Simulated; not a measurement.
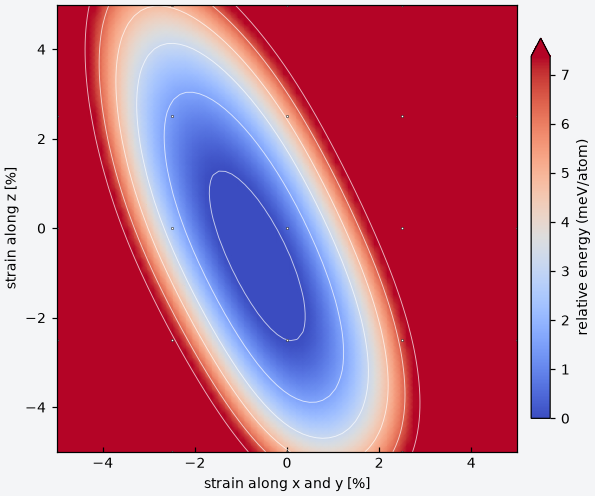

SrCd (Pm-3m, No. 221; 2 atoms in the cell). 
- The cell is strained homogeneously, by one strain along x and y and another along z, with fractional coordinates fixed (x, y and z along the cube axes).
- The first coordinate is: strain along x and y; the second: strain along z.
- The grid has 5 × 5 points.
- Energies are in meV/atom, from the lowest grid point.
- The reference cell is the one listed in the database, not relaxed at this level.
- Computed with DFT PBEsol, scalar-relativistic, plane waves, PAW. Settings: cutoff 420 eV, k-mesh 12×12×12, gaussian smearing 0.15 eV, no spin polarisation.

Drawn: a smooth colour map with a few white contour lines, dots at the grid points, one colour for all values above the top of the scale. Between grid points the surface is interpolated.

Estimate the clamped-ion elastic constants that this map fixes.

With the cell volume of 64.1 Å³, the curvatures of the interpolated surface at its minimum give C₁₁ + C₂₂ + 2C₁₂ ≈ 118 GPa, C₃₃ ≈ 35 GPa and C₁₃ + C₂₃ ≈ 48 GPa (clamped ions, Cartesian axes of the cell). A stretch of 1 % along z with free sides (kept equal in x and y) would change the in-plane lengths by about −0.41 %.
